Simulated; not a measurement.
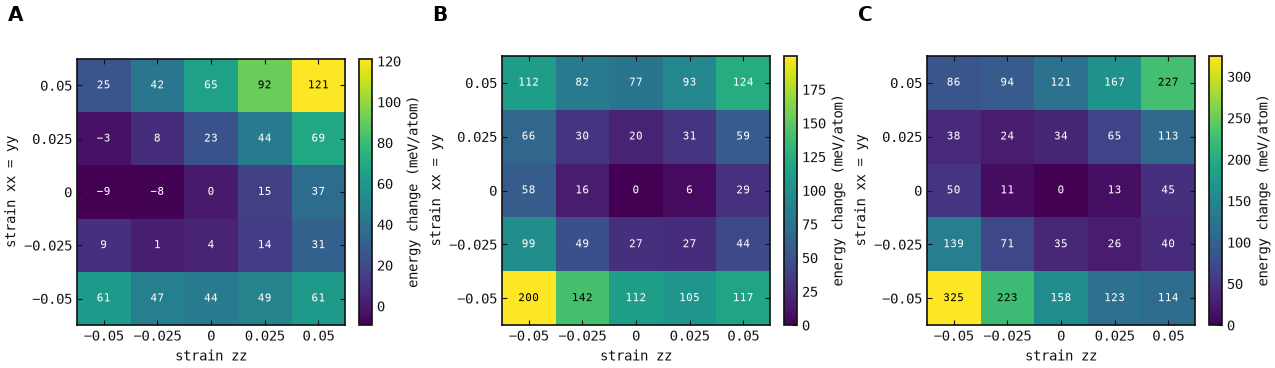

Each panel shows the map of the energy change over strain zz and strain xx = yy for one of these solids: Al, P6_3/mmc (No. 194), 16.7 Å³/atom; GaN, P6_3mc (No. 186), 11.3 Å³/atom; Rh, Fm-3m (No. 225), 13.8 Å³/atom.

Method: biaxial strain in the xy plane and strain along z of a crystal, fractional coordinates fixed, by plane-wave density functional theory with PAW datasets, free energies less that of the undisturbed cell, pressure positive in compression. Level: r2SCAN, no spin polarisation.

Which panel belongs to which solid?

Answer. A is Al (energy change from −9 meV/atom to 121 meV/atom); B is GaN (energy change from 0 meV/atom to 200 meV/atom); C is Rh (energy change from 0 meV/atom to 325 meV/atom).

For Al, limits of the calculation: reference crystal is not relaxed.

For GaN, limits of the calculation: reference crystal is not relaxed.

For Rh, limits of the calculation: reference crystal is not relaxed.

Cost: 75 of the runs behind this (r2SCAN single point) took 4.5 to 47 s of wall time each (median 17 s), on 1 to 2 threads of various Arm Neoverse and Intel Xeon processors. The hosts were shared with other jobs. The program was a development build.
